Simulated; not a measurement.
# CdSnAs2 (I-42d): single point with PBE0

Aim: the single point of CdSnAs2 with PBE0.

All numbers are computed with an electronic-structure code; they aren't measurements. Logs are shortened: lines on timing, memory, paths and dates and some standing lists are left out, and cuts for length are marked.

**What was measured.**

From a printed reference work, data compilation, original work of 1975, for a bulk crystal of CdSnAs2 at 300 K: band gap 0.26 eV (direct).

The results are compared with them further down.

**1. The crystal as given**

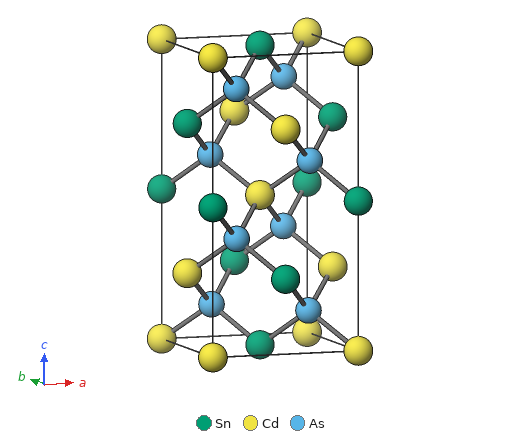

The structure, seen slightly off an axis (tin teal, cadmium yellow, arsenic blue).

The cell is a database's computed one.

**2. Single point, PBE0**

File input:

```
crystal:
  lattice:
    - [-3.0730450726, 3.0730450726, 6.021164528]
    - [3.0730450726, -3.0730450726, 6.021164528]
    - [3.0730450726, 3.0730450726, -6.021164528]
  atoms:
    - { symbol: Sn, position: [0.5, 0.5, 0.0] }
    - { symbol: Sn, position: [0.25, 0.75, 0.5] }
    - { symbol: Cd, position: [0.75, 0.25, 0.5] }
    - { symbol: Cd, position: [0.0, 0.0, 0.0] }
    - { symbol: As, position: [0.875, 0.37964141, 0.00464141] }
    - { symbol: As, position: [0.12964141, 0.125, 0.50464141] }
    - { symbol: As, position: [0.375, 0.87035859, 0.99535859] }
    - { symbol: As, position: [0.62035859, 0.625, 0.49535859] }
hamiltonian:
  xc: pbe0
  pseudopotentials: { kind: paw }
kpoints:
  mp_grid: { grid: [4, 4, 4] }
scf:
  occupations: { method: fermi_dirac, width: 0.05 }
output:
  forces: true
  stress: true
  eigenvalues: true
```

Potentials or basis: built-in PAW.

What it wrote:

```text
Warning: output.stress: scf.convergence.dr2_threshold = 1e-7 eV (the SCF's general default) is looser than the 8e-10 eV advised for a printed stress (1e-10 eV for each atom of the cell: 8). What an SCF threshold leaves in a stress goes as its square root, and in the free energy as the threshold itself, and one threshold admits the most on a small cell: of the crystals measured, under no hybrid functional and no lock of the moments, on runs that ended without the residual-converged pass, on stresses that held no estimate of that error, the worst erred by over 100 MPa in a component at 1e-7 eV an atom and by under 5 at 1e-10. Set scf.convergence.dr2_threshold to 8e-10 eV or tighter. The threshold is an SCF's pass mark: one that does not reach it within its budget of iterations ends unconverged, or closes short of it on a stop that the run arms, and scf.convergence.dr2_threshold's page says what that costs each kind of run
Warning: output.stress: scf.exx.energy_threshold = 1e-6 eV is looser than the 8e-8 eV advised for a stress under a hybrid functional (1e-8 eV for each atom of the cell: 8). Every SCF of the exchange loop can meet its threshold on dr2 while the loop round them stops early: no threshold on dr2 bounds what that leaves in the stress. Set scf.exx.energy_threshold to 8e-8 eV or tighter. The threshold is the loop's pass mark: a loop that does not reach it within its budget of cycles ends unconverged, and scf.exx.energy_threshold's page has the law
GPUs: using 1 of 1 available (devices: 1).
Engine: dft, x86_64-unknown-linux-gnu
Pseudopotentials: kind: paw
Pseudopotential: Sn, paw, valence charge 14, recommended cutoff 420 eV (normal), Sn.paw
Pseudopotential: Cd, paw, valence charge 20, recommended cutoff 420 eV (normal), Cd.paw
Pseudopotential: As, paw, valence charge 15, recommended cutoff 420 eV (normal), As.paw
Functional definition: PBE0
  parameter a = 0.25
  parameter kappa = 0.804
  parameter beta = 0.06672455060314922
  exchange = (1 - a)*pbe_x(kappa = kappa, mu = beta*pi^2/3) + a*exact_x
  correlation = pbe_c(beta = beta)
device memory: the entry about to start is reckoned to put 3.2 GiB on a device that reports 52.8 GiB free (of which the cap on the GPU budget leaves the run 18.0 GiB)
GPU FFT provider: cuFFT
GPU libraries: cuBLAS 13.8.2, cuFFT 12.4.0, cuSOLVER 12.3.4
[... 134 lines left out ...]
  atom   3  Cd    -0.00000000    -0.00000000     0.00000000
  atom   4  Cd    -0.00000000     0.00000000     0.00000000
  atom   5  As     0.08234959    -0.00000000    -0.00000000
  atom   6  As     0.00000000     0.08234959    -0.00000000
  atom   7  As    -0.08234959     0.00000000     0.00000000
  atom   8  As     0.00000000    -0.08234959     0.00000000
  max |Σ_I F_I| component: 2.78e-17 eV/Å
--- Stress (GPa, compression-positive) ---
       -0.324391      -0.000000       0.000000
       -0.000000      -0.324391      -0.000000
        0.000000       0.000000      -0.320018
  P = ⅓ Tr σ = -0.3229 GPa (-3.229 kbar)
--- Band table (eV; the first three rows and the last of 13) ---
  k-point 0: bands = ["-100.2023", "-100.2023", "-59.9201", "-59.9200", "-59.9031", "-59.9031", "-59.9029", "-59.9029", "-31.3225", "-31.3224", "-31.3222", "-31.3222", "-31.3201", "-31.3199", "-31.3199", "-31.3199", "-31.2552", "-31.2552", "-31.2550", "-31.2550", "-31.2280", "-31.2278", "-31.2276", "-31.2276", "-31.2145", "-31.2144", "-31.2144", "-31.2144", "-16.4070", "-16.4050", "-16.4050", "-16.3937", "-16.3833", "-16.3833", "-16.3496", "-16.3457", "-16.3421", "-16.3370", "-5.9376", "-4.2896", "-4.2896", "-4.2706", "-2.3970", "-2.3811", "-2.3811", "-2.3297", "-2.2448", "-2.2091", "-2.2026", "-1.8305", "-1.8259", "-1.8259", "-1.0122", "0.7844", "2.8083", "3.6799", "3.6799", "3.9328", "4.1492", "5.0837", "5.0837", "7.3506", "7.3506", "7.4656", "8.1942", "10.0010", "10.5475", "11.8633", "11.8633", "12.2076", "12.9655", "13.1088", "13.1088", "13.2404", "14.3836", "14.3836", "14.7981"]
  k-point 1: bands = ["-100.2023", "-100.2023", "-59.9201", "-59.9200", "-59.9031", "-59.9031", "-59.9030", "-59.9030", "-31.3224", "-31.3224", "-31.3223", "-31.3223", "-31.3201", "-31.3199", "-31.3199", "-31.3199", "-31.2552", "-31.2551", "-31.2551", "-31.2551", "-31.2279", "-31.2278", "-31.2277", "-31.2277", "-31.2145", "-31.2144", "-31.2144", "-31.2144", "-16.4070", "-16.4051", "-16.4016", "-16.3930", "-16.3863", "-16.3854", "-16.3485", "-16.3459", "-16.3413", "-16.3377", "-5.6481", "-4.5664", "-4.3868", "-4.2952", "-2.4324", "-2.3843", "-2.3804", "-2.2791", "-2.2306", "-2.2124", "-2.2069", "-2.0313", "-1.9935", "-1.8296", "-0.6171", "0.7993", "2.5846", "3.5185", "3.9871", "4.4772", "4.5443", "4.7837", "5.5638", "5.8368", "6.3380", "7.1082", "10.0109", "10.4279", "11.2948", "11.5339", "12.3967", "12.4086", "12.7568", "13.0587", "13.3743", "13.5534", "14.7092", "14.8617", "15.7156"]
  k-point 2: bands = ["-100.2023", "-100.2023", "-59.9200", "-59.9200", "-59.9030", "-59.9030", "-59.9030", "-59.9030", "-31.3224", "-31.3224", "-31.3223", "-31.3223", "-31.3200", "-31.3200", "-31.3199", "-31.3199", "-31.2551", "-31.2551", "-31.2551", "-31.2551", "-31.2278", "-31.2278", "-31.2278", "-31.2278", "-31.2145", "-31.2145", "-31.2144", "-31.2144", "-16.4060", "-16.4060", "-16.3945", "-16.3945", "-16.3893", "-16.3893", "-16.3468", "-16.3468", "-16.3393", "-16.3393", "-5.0735", "-5.0735", "-4.4032", "-4.4032", "-2.3936", "-2.3936", "-2.2398", "-2.2398", "-2.2351", "-2.2351", "-2.1769", "-2.1769", "-2.0818", "-2.0818", "0.1600", "0.1600", "2.4961", "2.4961", "4.1286", "4.1286", "5.7406", "5.7406", "6.3044", "6.3044", "6.6899", "6.6899", "9.2965", "9.2965", "11.2242", "11.2242", "12.7547", "12.7547", "13.0750", "13.0750", "13.9280", "13.9280", "14.3732", "14.3732", "14.6170"]
  k-point 12: bands = ["-100.2023", "-100.2023", "-59.9201", "-59.9201", "-59.9030", "-59.9030", "-59.9030", "-59.9030", "-31.3225", "-31.3225", "-31.3222", "-31.3222", "-31.3200", "-31.3200", "-31.3199", "-31.3199", "-31.2552", "-31.2552", "-31.2550", "-31.2550", "-31.2279", "-31.2279", "-31.2276", "-31.2276", "-31.2145", "-31.2145", "-31.2144", "-31.2144", "-16.4076", "-16.4076", "-16.4003", "-16.4003", "-16.3807", "-16.3807", "-16.3491", "-16.3491", "-16.3383", "-16.3383", "-5.2361", "-5.2361", "-4.2920", "-4.2920", "-2.3953", "-2.3953", "-2.3434", "-2.3434", "-2.2431", "-2.2431", "-2.1861", "-2.1861", "-1.9290", "-1.9290", "0.2442", "0.2442", "3.7676", "3.7676", "4.2656", "4.2656", "4.8847", "4.8847", "5.6682", "5.6682", "6.1769", "6.1769", "10.0665", "10.0665", "10.1721", "10.1721", "11.0695", "11.0695", "11.8180", "11.8180", "14.7385", "14.7385", "15.0570", "15.0570", "15.5608"]
```

It took 76 s on 1 × NVIDIA H100 80GB HBM3 with 2 threads of AMD EPYC 7R13 (Zen 3), shared host; peak memory 5.1 GiB.

What came out:

```yaml
Free_energy: -48000.5013 eV
Pressure: -0.3 GPa
Largest_force: 0.082 eV/Å
Band_gap_on_the_k_mesh: 0.73 eV, direct
```

Forces in eV/Å, atoms in the order of the input:
```
Sn   0.000  0.000  0.000
Sn   0.000  0.000  0.000
Cd   0.000  0.000  0.000
Cd   0.000  0.000  0.000
As   0.082  0.000  0.000
As   0.000  0.082  0.000
As  -0.082  0.000  0.000
As   0.000 -0.082  0.000
```

Caveat: spin-orbit coupling is left out, which moves the levels of the heavy elements; the PAW data sets come from PBE, with cores solved anew for the run's functional, which leaves a small shift of forces and pressure; the thresholds are loose for stress.

**3. Comparison with measurements**

Step 2. Against the measured gap of CdSnAs2, 0.26 eV (direct; 300 K; a printed reference work, data compilation, original work of 1975), the calculated 0.73 eV is off by +0.47 eV. 2 values of this kind are on record (0.26 to 0.278 eV); this one was drawn at random. Spin-orbit coupling on As, Cd, Sn is left out. The value is that of PBE0, without temperature or zero-point motion. The cell is a database's relaxed one, not the measured one, which moves gaps too.
